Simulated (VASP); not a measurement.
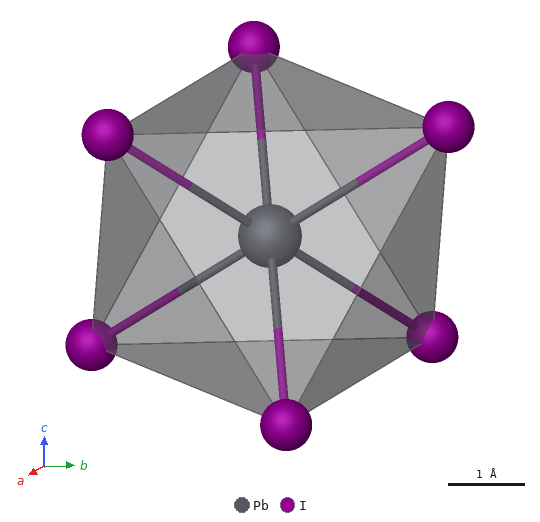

Coordination of Pb in PbI₂ (P-3m1). Shape measures S are computed against regular polyhedra or, for capped shapes, the nearer of the equal-edge and equal-bond forms. Origin: an entry of the Crystallography Open Database, as set up for an electronic-structure calculation.

### What geometry does the central atom have?

PbI6: an essentially ideal octahedron (coordination number 6, S = 0.00; next best trigonal prism, S = 16.7).

### Does the central atom sit at the centroid of its ligands?

Yes, to within 0.01 Å; the site symmetry is -3m.

### How long are the bonds?

6 × Pb–I 3.21 Å. The next neighbour, not counted, lies at 4.55 Å.

Run time: the PBEsol single point behind this (3 atoms in its input) needed 63 s on one MPI rank of Intel Xeon Platinum 8375C (Ice Lake). The command was `mpirun -np 1 vasp_std > vasp.out`. The host was shared with other jobs.
